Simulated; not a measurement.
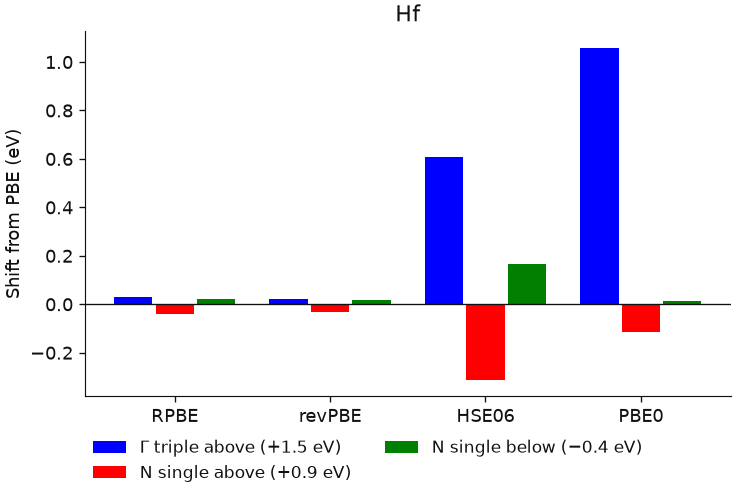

Levels near the Fermi level of bcc Hf, space group Im-3m (No. 229), 1 atom in the primitive cell (cubic a = 3.610 Å), a metal, by five methods on one cell, as shifts from PBE. Each level is counted from the Fermi level of its run and named by k point, degeneracy (spin aside) and side; the legend gives its PBE energy. The cell is at −5 GPa in PBE.

**Which method departs most from PBE, and how?**

PBE0: it moves Γ triple above by +1.06 eV, N single above by −0.11 eV and N single below by +0.01 eV.

| method | Γ triple above (eV) | N single above (eV) | N single below (eV) |
| --- | --- | --- | --- |
| PBE | 1.48 | 0.88 | −0.42 |
| RPBE | 1.51 | 0.84 | −0.40 |
| revPBE | 1.50 | 0.85 | −0.41 |
| HSE06 | 2.08 | 0.57 | −0.26 |
| PBE0 | 2.54 | 0.77 | −0.41 |

Settings. PBE: built-in PAW, 10×10×10 k mesh, 420 eV cutoff, Fermi-Dirac smearing of 0.05 eV. RPBE: built-in PAW, 10×10×10 k mesh, 420 eV cutoff, Gaussian smearing of 0.1 eV. revPBE: built-in PAW, 10×10×10 k mesh, 420 eV cutoff, Fermi-Dirac smearing of 0.05 eV. HSE06: built-in PAW, 6×6×6 k mesh, 420 eV cutoff, Fermi-Dirac smearing of 0.05 eV. PBE0: built-in PAW, 6×6×6 k mesh, 420 eV cutoff, Fermi-Dirac smearing of 0.05 eV. No run carries moments or holds spin-orbit coupling.

Spin-orbit coupling is left out, which matters for Hf. This isn't the form of Hf at room conditions, which is hcp. RPBE, revPBE, HSE06 and PBE0: the PAW data sets were made with another functional. PBE, RPBE and revPBE: with so many states at the Fermi level a magnetic or distorted state may lie lower. PBE, RPBE and revPBE: the k mesh is thin for a metal, so its Fermi level is uncertain. HSE06 and PBE0: the k mesh is coarse, so the values aren't converged, least of all with exact exchange. PBE0: unscreened exact exchange wrongly thins out the states at the Fermi level of a metal. The meshes or smearings differ, which moves the Fermi levels.

Wall times: PBE single point, 1.3 s on one thread; revPBE band structure, 1.4 s on 2 threads; RPBE single point, 2.1 s on one thread; HSE06 single point, 10 s on one NVIDIA H100 GPU, with 2 threads; PBE0 single point, 19 s on 2 threads. They ran on 1 to 2 threads of various AMD EPYC, Arm Neoverse and Intel Xeon processors, plus one NVIDIA H100 GPU for one of the runs. Launch command of the longest: `dft run input.yaml --threads 2 --pin off --max-ram 5632MiB --backend cpu --events-out ev --progress --plain --runs-dir out`. Each time covers all that its run computed. The hosts were shared with other jobs. The program was a development build.
